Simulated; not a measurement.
Geometry relaxation, with input and output: Ga3H2N3 (part 1 of 3)

- system: Ga3H2N3 (slab, 32 atoms in the cell)
- method: DFT PBE+D3(BJ), scalar-relativistic, plane waves, PAW, no spin polarisation

The structure derives from an entry of the Crystallography Open Database. The input holds or restrains some coordinates. It belongs to a series of runs on one base structure; here: clean slab, lower planes held.

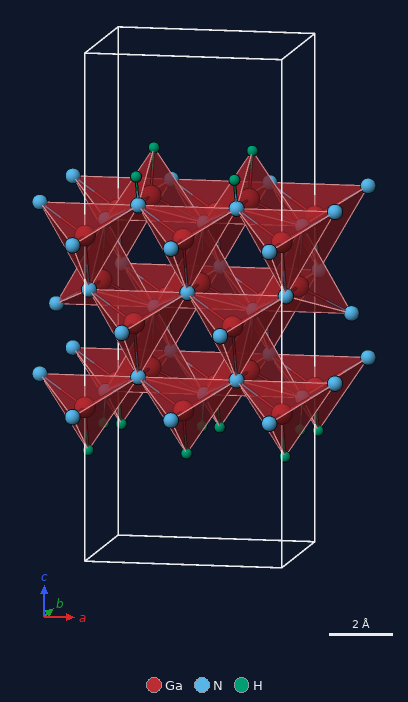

The input geometry (polyhedral view of the cell of the calculation, with the vacuum cut short, seen slightly off an axis; polyhedra are completed across the faces of the cell). An atom can appear more than once, as a periodic image.

### Input file
```yaml
crystal:
  lattice:
    - [6.3931260411, 0.0, 0.0]
    - [0.0, 5.20857103, 0.0]
    - [0.0, 0.0, 25.3869746615]
  atoms:
    - { symbol: Ga, position: [0.5, 0.0008110332, 0.3727816546] }
    - { symbol: Ga, position: [0.0, 0.0008110332, 0.3727816546] }
    - { symbol: "N", position: [0.5, 0.6241889668, 0.3727816546] }
    - { symbol: "N", position: [0.0, 0.6241889668, 0.3727816546] }
    - { symbol: Ga, position: [0.75, 0.5008110332, 0.4091297533] }
    - { symbol: Ga, position: [0.25, 0.5008110332, 0.4091297533] }
    - { symbol: "N", position: [0.75, 0.1241889668, 0.4091297533] }
    - { symbol: "N", position: [0.25, 0.1241889668, 0.4091297533] }
    - { symbol: Ga, position: [0.75, 0.0008110332, 0.4818259507] }
    - { symbol: Ga, position: [0.25, 0.0008110332, 0.4818259507] }
    - { symbol: "N", position: [0.75, 0.6241889668, 0.4818259507] }
    - { symbol: "N", position: [0.25, 0.6241889668, 0.4818259507] }
    - { symbol: Ga, position: [0.0, 0.5008110332, 0.5181740493] }
    - { symbol: Ga, position: [0.5, 0.5008110332, 0.5181740493] }
    - { symbol: "N", position: [0.0, 0.1241889668, 0.5181740493] }
    - { symbol: "N", position: [0.5, 0.1241889668, 0.5181740493] }
    - { symbol: Ga, position: [0.0, 0.0008110332, 0.5908702467] }
    - { symbol: Ga, position: [0.5, 0.0008110332, 0.5908702467] }
    - { symbol: "N", position: [0.0, 0.6241889668, 0.5908702467] }
    - { symbol: "N", position: [0.5, 0.6241889668, 0.5908702467] }
    - { symbol: Ga, position: [0.25, 0.5008110332, 0.6272183454] }
    - { symbol: Ga, position: [0.75, 0.5008110332, 0.6272183454] }
    - { symbol: "N", position: [0.25, 0.1241889668, 0.6272183454] }
    - { symbol: "N", position: [0.75, 0.1241889668, 0.6272183454] }
    - { symbol: H, position: [0.5, 0.0986689852, 0.3151222273] }
    - { symbol: H, position: [0.0, 0.0986689852, 0.3151222273] }
    - { symbol: H, position: [0.5, 0.5585294377, 0.3340940389] }
    - { symbol: H, position: [0.0, 0.5585294377, 0.3340940389] }
    - { symbol: H, position: [0.25, 0.5986689852, 0.6848777727] }
    - { symbol: H, position: [0.75, 0.5986689852, 0.6848777727] }
    - { symbol: H, position: [0.25, 0.0585294377, 0.6659059611] }
    - { symbol: H, position: [0.75, 0.0585294377, 0.6659059611] }
basis:
  ecutwfc: 420
kpoints:
  mp_grid: { grid: [3, 3, 1] }
hamiltonian:
  xc: pbe
  dispersion: d3bj
scf:
  occupations: { method: gaussian, width: 0.05 }
output:
  forces: true
  eigenvalues: true
  write_density: true
  write_potential: true
  elf: true
  volumetric_format: npy
relax:
  adjacent_minimum: "off"
  f_tol: 0.03
  max_steps: 70
  constraints: [{ sites: [0, 1, 2, 3, 4, 5, 6, 7, 8, 9, 10, 11] }]
efield:
  axis: 3
  dipole_correction: true
  ramp_width: 0.04
```

Machine: 4 threads of Arm Neoverse V1, 24 GiB of memory available, shared host.

Launched with:
```bash
dft run input.yaml --threads 4 --pin off --max-ram 10240MiB --backend cpu --events-out ev --progress --plain --runs-dir out
```

### The program's output
```
Engine: dft, aarch64-unknown-linux-gnu
Pseudopotentials: kind: paw
Pseudopotential: Ga, paw, valence charge 13, recommended cutoff 420 eV (normal), Ga.paw
Pseudopotential: N, paw, valence charge 5, recommended cutoff 420 eV (normal), N.paw
Pseudopotential: H, paw, valence charge 1, recommended cutoff 420 eV (normal), H.paw
Functional definition: PBE
  parameter kappa = 0.804
  parameter beta = 0.06672455060314922
  exchange = pbe_x(kappa = kappa, mu = beta*pi^2/3)
  correlation = pbe_c(beta = beta)
Crystal: 32 atoms, lattice volume = 845.362 Å³
Basis set: ecut = 420 eV, 16569 PW (Γ), exchange–correlation on 90×72×360 points (8 copies of the dense FFT grid, shifted against one another)
Bands: 144, of which v1, the nominal top of the filled ones, is band 112 counted from 1 (111 counted from 0)
Symmetry: 4 space group operations
k-points: 4 of 9 (time reversal used)
Non-local potential: Ga, projectors of the file, l = 0: 2, l = 1: 2, l = 2: 3, l = 3: 1
Non-local potential: N, projectors of the file, l = 0: 2, l = 1: 2, l = 2: 1
Non-local potential: H, projectors of the file, l = 0: 2, l = 1: 1
PAW form: soft (Blöchl's): semilocal exchange-correlation on the pseudo side does not see the compensation charge
PAW one-centre angular grid: Ga, 590 points (default); XC on 64 Gauss nodes
PAW one-centre angular grid: N, 110 points (default); XC on 64 Gauss nodes
PAW one-centre angular grid: H, 110 points (default); XC on 64 Gauss nodes
Initial density: superposition of atomic densities (neutral atoms: chi_scale 0, normalization atom), corrected by the library's trained network
Initial wavefunctions: pseudopotential atomic-orbital guess
Functional: x = pbe(κ = 0.804, μ = 0.2195149727645171), c = pbe(β = 0.06672455060314922)
SCF iter   1: F=—  HF=-50146.811857 eV  |F-HF|=—  |Δ(HF+E_count)|=         —  Δρ=1.43e-3  dr2=4.18e-2  ethr=1.77e-3  p=-0.000 e·Å  D=-4.22e-14 V/Å  ΔV_dip=0.00 eV  dr2_dipole=2.20e-8  V_vac-E_F(+/−)=4.32/4.32 eV  ⟨swp⟩=6.8  Hψ=2461  notcnv=0  defer=48
efield: sawtooth ramp at fractional position 0.9800 (placed from the atoms, in the widest stretch of the axis that holds none; the zero of the levels goes with the place), width 0.0400; the density the first Hamiltonian is built on has a dipole p = -0.000 e·Å; the dipole correction subtracts the counter field D = -4.22e-14 V/Å, which shifts the + side's vacuum level by +0.00 eV against the − side's; the planar-averaged density in the ramp window peaks in size at 1.1e-5 e/Å³
preconditioner: auto → Resta (q_TF=auto, 2.187 Å⁻¹)  ε∞=2.4  [insulator: Δε(μ)=3.039 eV  Ē_g=16.307 eV  σ=0.050 eV  W_gap=1.00  n_scr=142 (ndim 8)  ℏωp=19.1 eV  f_vac=0.592  D(μ)=0.00/eV (n_scr^D=0)  ε∞_Penn≈2.4  vacuum switching on, ρ_ref=1.9e-2 e/Å³]
SCF iter   2: F=—  HF=-50146.813243 eV  |F-HF|=—  |Δ(HF+E_count)|=   1.39e-3  Δρ=7.69e-4  dr2=3.69e-3  ethr=1.87e-5  p=-0.000 e·Å  D=-2.19e-5 V/Å  ΔV_dip=0.00 eV  dr2_dipole=2.31e-8  V_vac-E_F(+/−)=4.47/4.47 eV  ⟨swp⟩=2.0  Hψ=1127  notcnv=0  defer=95
SCF iter   3: F=—  HF=-50146.814071 eV  |F-HF|=—  |Δ(HF+E_count)|=   8.28e-4  Δρ=3.06e-4  dr2=8.31e-4  ethr=1.65e-6  p=-0.000 e·Å  D=-1.07e-6 V/Å  ΔV_dip=0.00 eV  dr2_dipole=2.78e-11  V_vac-E_F(+/−)=4.47/4.47 eV  ⟨swp⟩=2.2  Hψ=923  notcnv=0  defer=95
SCF iter   4: F=—  HF=-50146.814810 eV  |F-HF|=—  |Δ(HF+E_count)|=   7.39e-4  Δρ=1.91e-4  dr2=2.87e-4  ethr=3.71e-7  p=0.000 e·Å  D=1.62e-7 V/Å  ΔV_dip=-0.00 eV  dr2_dipole=1.87e-12  V_vac-E_F(+/−)=4.47/4.47 eV  ⟨swp⟩=2.0  Hψ=926  notcnv=0  defer=95
SCF iter   5: F=—  HF=-50146.815069 eV  |F-HF|=—  |Δ(HF+E_count)|=   2.59e-4  Δρ=4.77e-5  dr2=1.90e-5  ethr=1.28e-7  p=-0.000 e·Å  D=-1.01e-6 V/Å  ΔV_dip=0.00 eV  dr2_dipole=6.48e-11  V_vac-E_F(+/−)=4.48/4.48 eV  ⟨swp⟩=2.2  Hψ=664  notcnv=0  defer=97
SCF iter   6: F=-50146.815090 eV  HF=-50146.815089 eV  |F-HF|=8.71e-7  |Δ(HF+E_count)|=   2.02e-5  Δρ=1.65e-5  dr2=2.29e-6  ethr=8.49e-9  p=0.000 e·Å  D=1.36e-7 V/Å  ΔV_dip=-0.00 eV  dr2_dipole=2.55e-12  V_vac-E_F(+/−)=4.48/4.48 eV  ⟨swp⟩=25.8  Hψ=6840  notcnv=0
SCF 1 converged in 6 iterations: F = -50146.815090 eV  dr2 = 2.29e-6
  greatest PAW one-centre occupation: 0.995 electrons in one spin orbital (limit 2), on the Ga atom at site 5 (counted from 0), in its partial waves of l = 2
relax step   1: F+E_penalty+E_count = -50146.81509028 eV  Δ(F+E_penalty+E_count) = +0.000e0 eV  max|allowed force component| = 6.839e-1 eV/Å  Δτ_max = 0.0000 Å  (6 SCF iters, dr2 threshold 2.25e-5 eV, accepted)
Initial density: handed on by an earlier stage of this run
Initial wavefunctions: those handed on with the density
iter 1 solved again at ethr=9.22e-5 eV; its pass at ethr=3.10e-3 eV (dr2=2.07e-1 eV) is discarded
SCF iter   1: F=—  HF=-50147.055149 eV  |F-HF|=—  |Δ(HF+E_count)|=         —  Δρ=6.10e-3  dr2=2.13e-1  ethr=9.22e-5  p=-0.000 e·Å  D=-1.26e-6 V/Å  ΔV_dip=0.00 eV  dr2_dipole=4.98e-3  V_vac-E_F(+/−)=4.47/4.47 eV  ⟨swp⟩=1.2  Hψ=2061  notcnv=0  defer=104
efield: sawtooth ramp at fractional position 0.9800 (handed on by an earlier solve), width 0.0400; the density the first Hamiltonian is built on has a dipole p = -0.000 e·Å; the dipole correction subtracts the counter field D = -1.26e-6 V/Å, which shifts the + side's vacuum level by +0.00 eV against the − side's; the planar-averaged density in the ramp window peaks in size at 5.8e-6 e/Å³
preconditioner: auto → Resta (q_TF=auto, 2.187 Å⁻¹)  ε∞=2.4  [insulator: Δε(μ)=3.027 eV  Ē_g=16.297 eV  σ=0.050 eV  W_gap=1.00  n_scr=142 (ndim 8)  ℏωp=19.1 eV  f_vac=0.591  D(μ)=0.00/eV (n_scr^D=0)  ε∞_Penn≈2.4  vacuum switching on, ρ_ref=1.9e-2 e/Å³]
SCF iter   2: F=—  HF=-50147.005895 eV  |F-HF|=—  |Δ(HF+E_count)|=   4.93e-2  Δρ=3.07e-3  dr2=3.75e-2  ethr=9.22e-5  p=0.047 e·Å  D=1.01e-2 V/Å  ΔV_dip=-0.26 eV  dr2_dipole=2.20e-5  V_vac-E_F(+/−)=4.29/4.55 eV  ⟨swp⟩=2.8  Hψ=935  notcnv=0  defer=104
SCF iter   3: F=—  HF=-50146.999633 eV  |F-HF|=—  |Δ(HF+E_count)|=   6.26e-3  Δρ=1.02e-3  dr2=8.29e-3  ethr=1.67e-5  p=0.036 e·Å  D=7.81e-3 V/Å  ΔV_dip=-0.20 eV  dr2_dipole=2.69e-4  V_vac-E_F(+/−)=4.34/4.54 eV  ⟨swp⟩=2.0  Hψ=930  notcnv=0  defer=104
SCF iter   4: F=—  HF=-50146.997952 eV  |F-HF|=—  |Δ(HF+E_count)|=   1.68e-3  Δρ=2.59e-4  dr2=4.94e-4  ethr=3.70e-6  p=0.047 e·Å  D=9.97e-3 V/Å  ΔV_dip=-0.25 eV  dr2_dipole=4.30e-6  V_vac-E_F(+/−)=4.31/4.56 eV  ⟨swp⟩=2.0  Hψ=1024  notcnv=0  defer=106
SCF iter   5: F=—  HF=-50146.997922 eV  |F-HF|=—  |Δ(HF+E_count)|=   3.02e-5  Δρ=8.84e-5  dr2=5.66e-5  ethr=2.21e-7  p=0.049 e·Å  D=1.06e-2 V/Å  ΔV_dip=-0.27 eV  dr2_dipole=7.90e-7  V_vac-E_F(+/−)=4.29/4.56 eV  ⟨swp⟩=2.5  Hψ=892  notcnv=0  defer=106
SCF iter   6: F=-50146.997930 eV  HF=-50146.997929 eV  |F-HF|=9.39e-7  |Δ(HF+E_count)|=   6.95e-6  Δρ=2.83e-5  dr2=5.22e-6  ethr=1.31e-8  p=0.049 e·Å  D=1.06e-2 V/Å  ΔV_dip=-0.27 eV  dr2_dipole=7.13e-9  V_vac-E_F(+/−)=4.29/4.56 eV  ⟨swp⟩=25.8  Hψ=6732  notcnv=0
SCF 2 converged in 6 iterations: F = -50146.997930 eV  dr2 = 5.22e-6
relax step   2: F+E_penalty+E_count = -50146.99792968 eV  Δ(F+E_penalty+E_count) = -1.828e-1 eV  max|allowed force component| = 2.158e-1 eV/Å  Δτ_max = 0.1226 Å  (6 SCF iters, dr2 threshold 2.92e-5 eV, accepted)
SCF iter   1: F=—  HF=-50147.006692 eV  |F-HF|=—  |Δ(HF+E_count)|=         —  Δρ=6.71e-4  dr2=3.75e-3  ethr=1.02e-5  p=0.049 e·Å  D=1.06e-2 V/Å  ΔV_dip=-0.27 eV  dr2_dipole=4.46e-7  V_vac-E_F(+/−)=4.29/4.56 eV  ⟨swp⟩=2.0  Hψ=1165  notcnv=0  defer=107
efield: sawtooth ramp at fractional position 0.9800 (handed on by an earlier solve), width 0.0400; the density the first Hamiltonian is built on has a dipole p = 0.049 e·Å; the dipole correction subtracts the counter field D = 1.06e-2 V/Å, which shifts the + side's vacuum level by -0.27 eV against the − side's; the planar-averaged density in the ramp window peaks in size at 5.5e-6 e/Å³
preconditioner: auto → Resta (q_TF=auto, 2.187 Å⁻¹)  ε∞=2.4  [insulator: Δε(μ)=3.014 eV  Ē_g=16.301 eV  σ=0.050 eV  W_gap=1.00  n_scr=142 (ndim 8)  ℏωp=19.1 eV  f_vac=0.590  D(μ)=0.00/eV (n_scr^D=0)  ε∞_Penn≈2.4  vacuum switching on, ρ_ref=1.9e-2 e/Å³]
SCF iter   2: F=—  HF=-50147.005637 eV  |F-HF|=—  |Δ(HF+E_count)|=   1.06e-3  Δρ=3.02e-4  dr2=4.99e-4  ethr=1.67e-6  p=0.050 e·Å  D=1.08e-2 V/Å  ΔV_dip=-0.27 eV  dr2_dipole=2.87e-8  V_vac-E_F(+/−)=4.30/4.58 eV  ⟨swp⟩=2.0  Hψ=817  notcnv=0  defer=107
SCF iter   3: F=—  HF=-50147.005509 eV  |F-HF|=—  |Δ(HF+E_count)|=   1.28e-4  Δρ=1.15e-4  dr2=9.58e-5  ethr=2.23e-7  p=0.051 e·Å  D=1.09e-2 V/Å  ΔV_dip=-0.28 eV  dr2_dipole=6.23e-7  V_vac-E_F(+/−)=4.30/4.58 eV  ⟨swp⟩=2.0  Hψ=917  notcnv=0  defer=107
SCF iter   4: F=—  HF=-50147.005491 eV  |F-HF|=—  |Δ(HF+E_count)|=   1.82e-5  Δρ=3.52e-5  dr2=6.81e-6  ethr=4.28e-8  p=0.051 e·Å  D=1.10e-2 V/Å  ΔV_dip=-0.28 eV  dr2_dipole=1.08e-10  V_vac-E_F(+/−)=4.30/4.58 eV  ⟨swp⟩=2.0  Hψ=917  notcnv=0  defer=107
SCF iter   5: F=-50147.005491 eV  HF=-50147.005491 eV  |F-HF|=3.31e-7  |Δ(HF+E_count)|=   5.75e-7  Δρ=1.02e-5  dr2=7.93e-7  ethr=1.30e-9  p=0.052 e·Å  D=1.10e-2 V/Å  ΔV_dip=-0.28 eV  dr2_dipole=5.98e-10  V_vac-E_F(+/−)=4.30/4.58 eV  ⟨swp⟩=21.0  Hψ=6323  notcnv=0
SCF 3 converged in 5 iterations: F = -50147.005491 eV  dr2 = 7.93e-7
relax step   3: F+E_penalty+E_count = -50147.00549083 eV  Δ(F+E_penalty+E_count) = -7.561e-3 eV  max|allowed force component| = 5.495e-2 eV/Å  Δτ_max = 0.0113 Å  (5 SCF iters, dr2 threshold 2.91e-6 eV, accepted)
SCF iter   1: F=—  HF=-50147.006281 eV  |F-HF|=—  |Δ(HF+E_count)|=         —  Δρ=3.18e-4  dr2=6.27e-4  ethr=4.54e-6  p=0.052 e·Å  D=1.10e-2 V/Å  ΔV_dip=-0.28 eV  dr2_dipole=4.36e-6  V_vac-E_F(+/−)=4.30/4.58 eV  ⟨swp⟩=2.0  Hψ=1164  notcnv=0  defer=103
efield: sawtooth ramp at fractional position 0.9800 (handed on by an earlier solve), width 0.0400; the density the first Hamiltonian is built on has a dipole p = 0.052 e·Å; the dipole correction subtracts the counter field D = 1.10e-2 V/Å, which shifts the + side's vacuum level by -0.28 eV against the − side's; the planar-averaged density in the ramp window peaks in size at 5.6e-6 e/Å³
preconditioner: auto → Resta (q_TF=auto, 2.187 Å⁻¹)  ε∞=2.4  [insulator: Δε(μ)=3.010 eV  Ē_g=16.306 eV  σ=0.050 eV  W_gap=1.00  n_scr=142 (ndim 8)  ℏωp=19.1 eV  f_vac=0.590  D(μ)=0.00/eV (n_scr^D=0)  ε∞_Penn≈2.4  vacuum switching on, ρ_ref=1.9e-2 e/Å³]
SCF iter   2: F=—  HF=-50147.006139 eV  |F-HF|=—  |Δ(HF+E_count)|=   1.42e-4  Δρ=1.47e-4  dr2=1.13e-4  ethr=2.80e-7  p=0.050 e·Å  D=1.08e-2 V/Å  ΔV_dip=-0.27 eV  dr2_dipole=1.13e-6  V_vac-E_F(+/−)=4.31/4.58 eV  ⟨swp⟩=2.0  Hψ=794  notcnv=0  defer=103
SCF iter   3: F=—  HF=-50147.006123 eV  |F-HF|=—  |Δ(HF+E_count)|=   1.58e-5  Δρ=6.12e-5  dr2=3.35e-5  ethr=5.02e-8  p=0.052 e·Å  D=1.12e-2 V/Å  ΔV_dip=-0.28 eV  dr2_dipole=8.74e-7  V_vac-E_F(+/−)=4.30/4.58 eV  ⟨swp⟩=2.0  Hψ=915  notcnv=0  defer=103
SCF iter   4: F=—  HF=-50147.006104 eV  |F-HF|=—  |Δ(HF+E_count)|=   1.89e-5  Δρ=1.47e-5  dr2=1.65e-6  ethr=1.50e-8  p=0.052 e·Å  D=1.11e-2 V/Å  ΔV_dip=-0.28 eV  dr2_dipole=3.02e-9  V_vac-E_F(+/−)=4.30/4.58 eV  ⟨swp⟩=2.0  Hψ=844  notcnv=0  defer=103
SCF iter   5: F=—  HF=-50147.006105 eV  |F-HF|=—  |Δ(HF+E_count)|=   1.59e-7  Δρ=5.99e-6  dr2=3.30e-7  ethr=7.38e-10  p=0.052 e·Å  D=1.11e-2 V/Å  ΔV_dip=-0.28 eV  dr2_dipole=1.51e-8  V_vac-E_F(+/−)=4.30/4.58 eV  ⟨swp⟩=3.0  Hψ=973  notcnv=0  defer=103
SCF iter   6: F=-50147.006104 eV  HF=-50147.006104 eV  |F-HF|=4.78e-9  |Δ(HF+E_count)|=   2.38e-8  Δρ=1.62e-6  dr2=1.52e-8  ethr=4.46e-11  p=0.052 e·Å  D=1.11e-2 V/Å  ΔV_dip=-0.28 eV  dr2_dipole=1.49e-13  V_vac-E_F(+/−)=4.30/4.58 eV  ⟨swp⟩=17.2  Hψ=4819  notcnv=0
SCF 4 converged in 6 iterations: F = -50147.006104 eV  dr2 = 1.52e-8
relax step   4: F+E_penalty+E_count = -50147.00610449 eV  Δ(F+E_penalty+E_count) = -6.137e-4 eV  max|allowed force component| = 2.480e-2 eV/Å  Δτ_max = 0.0058 Å  (6 SCF iters, accepted)
```

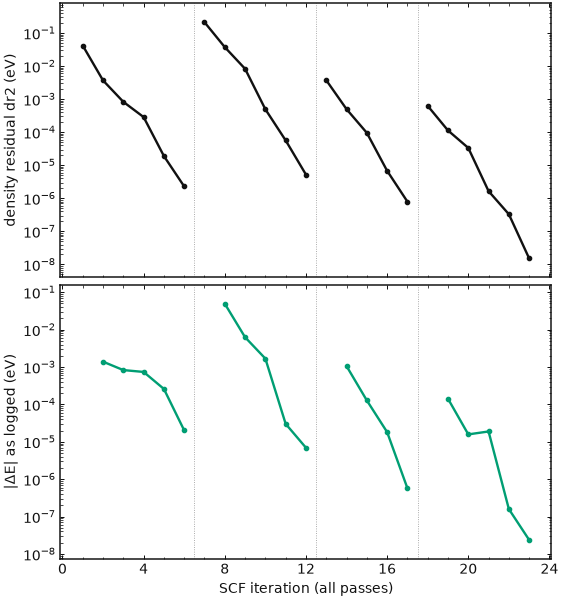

Convergence of the self-consistent field: density residual dr2 and size of the energy change against the SCF iteration. The dotted lines part the SCF passes of the relaxation: geometry steps, rejected trials and re-solves on a re-selected basis. The passes take 6, 6, 5 and 6 iterations.
